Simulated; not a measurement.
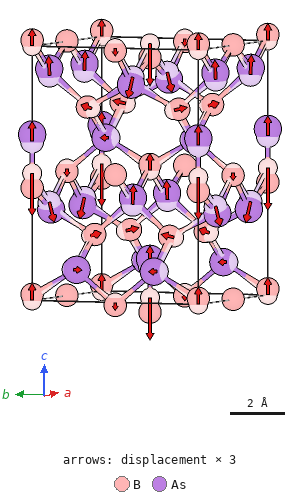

This is a relaxation of a defect cell of composition B8As7 (cell charge +3) (started half-way along a vacancy jump, in the symmetry of that start). The starting structure is drawn faded, the final one solid; red arrows show the displacements, magnified 3 times.

The picture is a ball-and-stick view of the conventional cell (2 times the calculation's cell) (origin shifted), seen from a free direction. Lengths and directions refer to the drawn axes.

These are results of DFT PBEsol, scalar-relativistic, plane waves, PAW, not measurements. (plane-wave cutoff 420 eV; k-point mesh 4 × 4 × 4; occupations gaussian; smearing width 0.05 eV; no spin polarisation; atoms relaxed in a fixed cell; force threshold 0.02 eV/Å; at most 60 steps)

**What happened in the run?**

The atom that moves furthest is a B atom (0.54 Å along −c). Largest moves by element: B 0.54 Å, As 0.30 Å. The lattice vectors keep their values. Among the contacts that change: As–B 1.192 → 1.997 Å, As–As 2.920 → 3.443 Å, As–As 3.371 → 3.059 Å, As–B 2.065 → 1.962 Å. Among the angles between lasting bonds that change: B–As–B 109.5° → 127.6°, As–B–As 109.5° → 127.3°, B–As–B 109.5° → 94.2°. The energy falls by 17.776 eV per cell of the calculation in 5 accepted moves (6 points after the start). The largest force component goes from 74 to 0.013 eV/Å. The line search rejected the trial step at point 4 of the run, counted from 0. The run took 58 s on 4 threads of Arm Neoverse V2, with other jobs on the host, peak memory 0.81 GiB.

Limits of the set-up: the periodic images lie only 6.7 Å apart, so the values are limited by the cell's size; the cell is charged, on a uniform background, and energies carry no finite-size correction.
